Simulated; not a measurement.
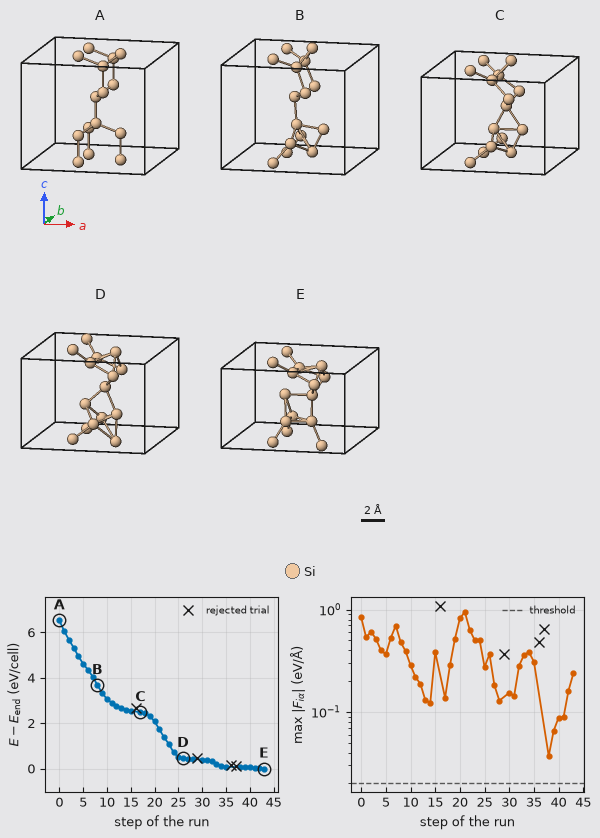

Frames of a relaxation of a wire of composition Si, marked on the history of the run. The picture is a ball-and-stick view of the cell of the calculation, with the vacuum cut short, seen slightly off an axis.

Case: wire along [1 1 1], 12 atoms a period.

All numbers below come from an electronic-structure code, DFT PBE, scalar-relativistic, plane waves, PAW. Settings: plane-wave cutoff 420 eV; k-point mesh 1 × 1 × 4; occupations gaussian; smearing width 0.05 eV; collinear spin; cell relaxed at fixed a, b, alpha, beta, gamma; force threshold 0.02 eV/Å; at most 45 steps.

> Describe the path.

The relaxation stopped without meeting its thresholds, so the last structure isn't shown to be converged. The energy falls by 6.527 eV per cell of the calculation in 39 accepted moves (43 points after the start). Largest force component: 0.84 eV/Å at the start, 0.24 eV/Å at the end. The line search rejected the trial steps at points 16, 29, 36, 37 of the run, counted from 0. The largest move relative to the layer's centre is that of a Si atom, 1.77 Å. Along the periodic axis the drawn cell goes c 9.474 → 7.118 Å (−24.9 %). Among the contacts that change: Si–Si 5.960 → 2.671 Å, Si–Si 4.535 → 2.780 Å, Si–Si 3.868 → 2.342 Å, Si–Si 3.868 → 2.374 Å. New bonds form: Si–Si (3.87 → 2.34 Å). Bonds break: Si–Si (2.37 → 3.33 Å). Bond angles that change, for instance: Si–Si–Si 109.5° → 55.5°, Si–Si–Si 109.5° → 57.8°, Si–Si–Si 109.5° → 148.3°. The program noted that the starting moments weren't kept. From step 0 to 8: Si atoms move most (1.26 Å), energy −2.851 eV per cell of the calculation. From step 8 to 17: a Si atom moves most (1.07 Å), energy −1.192 eV per cell of the calculation. From step 17 to 26: a Si atom moves most (0.96 Å), energy −2.020 eV per cell of the calculation. From step 26 to 43: a Si atom moves most (1.20 Å), energy −0.464 eV per cell of the calculation.

| step | E − E(0), meV/atom | largest force component, eV/Å | note |
| --- | --- | --- | --- |
| 0 | 0.00 | 0.8373 |  |
| 1 | -38.46 | 0.5346 |  |
| 2 | -70.96 | 0.6096 |  |
| 3 | -99.71 | 0.5151 |  |
| 4 | -131.56 | 0.4000 |  |
| 5 | -159.01 | 0.3662 |  |
| 6 | -181.17 | 0.5302 |  |
| 7 | -205.89 | 0.6973 |  |
| 8 | -237.58 | 0.4809 |  |
| 9 | -266.00 | 0.3919 |  |
| 10 | -288.94 | 0.2853 |  |
| 12 | -312.26 | 0.1877 |  |
| 13 | -319.61 | 0.1303 |  |
| 15 | -331.63 | 0.3839 |  |
| 17 | -336.87 | 0.1373 |  |
| 19 | -350.63 | 0.5194 |  |
| 20 | -370.33 | 0.8209 |  |
| 22 | -429.48 | 0.6330 |  |
| 24 | -484.62 | 0.5016 |  |
| 26 | -505.18 | 0.3671 |  |
| 27 | -507.43 | 0.1813 |  |
| 29 | -506.23 | 0.3654 | rejected |
| 31 | -513.45 | 0.1441 |  |
| 33 | -525.26 | 0.3619 |  |
| 34 | -533.82 | 0.3839 |  |
| 36 | -530.55 | 0.4827 | rejected |
| 38 | -538.98 | 0.0371 |  |
| 40 | -539.67 | 0.0879 |  |
| 41 | -540.89 | 0.0885 |  |
| 43 | -543.88 | 0.2383 |  |

Timing: a run of the PBE cell relaxation behind this (12 atoms in its input) lasted 6.8 min of wall time on 4 threads of Intel Xeon 6975P-C (Granite Rapids), with a peak memory of 1.9 GiB. Launch command: `dft run input.yaml --threads 4 --pin off --max-ram 12288MiB --backend cpu --events-out ev --progress --plain --runs-dir out`. The host was shared, and the program was a development build.
